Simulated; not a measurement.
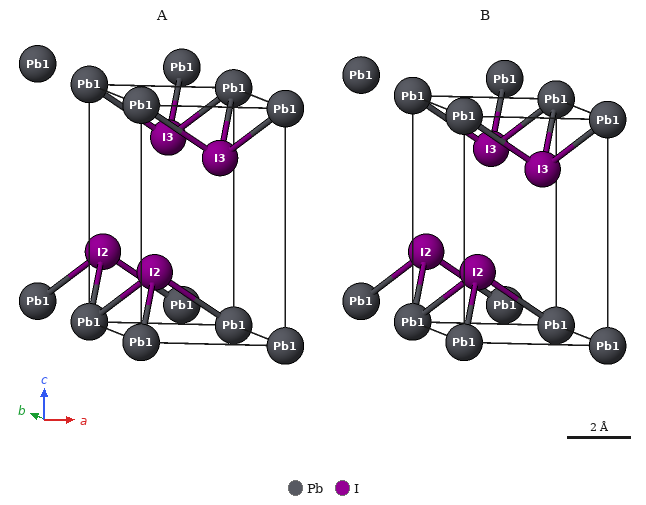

Two geometries of crystalline PbI$_{2}$ (set up in P-3m1): one is the relaxed structure, the other was perturbed away from it. A ball-and-stick model of the cell of the calculation, repeated 1 × 2 × 1 with one cell outlined, seen slightly off an axis.

These are results of an electronic-structure code, DFT r2SCAN, scalar-relativistic, plane waves, PAW, not measurements. Set-up: plane-wave cutoff 500 eV; k-point mesh 6 × 6 × 4; occupations gaussian; smearing width 0.02 eV; no spin polarisation.

Which one is perturbed?

Answer. Structure A is the perturbed one. The volume is changed by +6.0 %. The cell's shape and the atoms are relaxed at that volume. The volume changes by +6.0 %, with a = b 4.634 → 4.659 Å (+0.5 %), c 7.297 → 7.652 Å (+4.9 %). The largest moves relative to the cell, 0.095 Å, are those of I2 and I3. I3 goes along +c. Pb stays in place. Among the bonded contacts that change: I–Pb 3.258 → 3.267 Å. The space group stays P-3m1 (No. 164). Energy change: +2.7 meV per atom. Pressure: 0.0 GPa before, −0.3 GPa after.

Wall-clock times with 3 atoms in the input: r2SCAN single point, 63 s; r2SCAN fixed-volume relaxation, 65 s. They ran on one thread of Arm Neoverse V2. This isn't a like-for-like benchmark. The hosts were shared with other jobs. The program was a development build.
